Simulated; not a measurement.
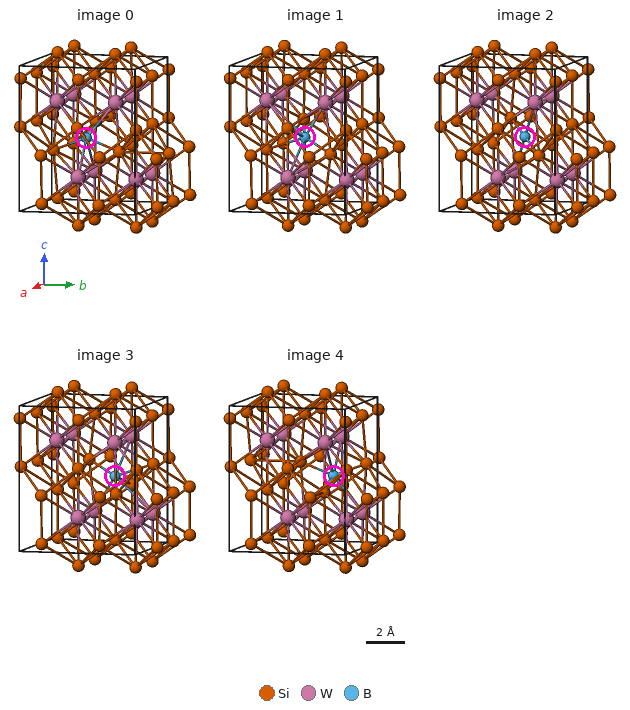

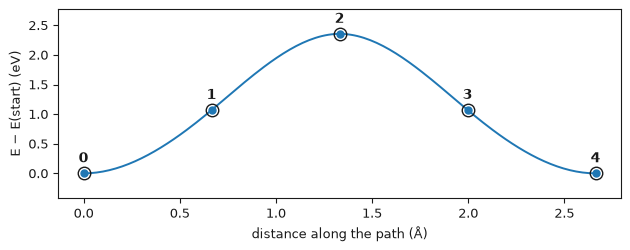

A nudged-elastic-band calculation for a defect cell of composition Si₁₆BW₈ (25 atoms in the cell). Images are numbered from 0 (start) to 4 (end). Style: ball-and-stick. Shown: the simulation cell (origin moved), slightly off an axis. The moving atom is ringed, with any periodic copies. Bonds to atoms that aren't drawn are left out.

All numbers below come from DFT PBE, scalar-relativistic, plane waves, PAW. Settings: plane-wave cutoff 420 eV; k-point mesh 4 × 4 × 3; Gaussian smearing 0.1 eV; 3 movable images; climbing image.

### Describe the mechanism and the energy profile.

The B atom travels furthest, 2.28 Å from end to end, along [−1 1 0], on a straight line. At the highest image its nearest neighbour (Si) is 1.78 Å away, against 1.97 Å at the start, and the surrounding atoms stand up to 0.30 Å off the mean of their end positions. Breaking: 2 B–Si (1.97 → 3.68 Å). Forming: 2 B–Si (3.68 → 1.97 Å). The two ends have the same energy, and the highest point, image 2, lies 2.36 eV above the start. The band converged in 6 iterations. The largest component of the band force went from 11 to 0.016 eV/Å. The climbing image converged on the top of the path. Its curvatures weren't checked.

Limits of the set-up: the periodic images lie only 6.5 Å apart, so the values are limited by the cell's size.

Cost: a run of the PBE path search behind this (25 atoms in its input) took 5.6 min on 4 threads of Intel Xeon Platinum 8488C (Sapphire Rapids), with a peak memory of 3.2 GiB. The command was `dft run input.yaml --threads 4 --pin off --max-ram 8192MiB --backend cpu --events-out ev --progress --plain --runs-dir out`. The host was shared, so the time is rough. The program was a development build.
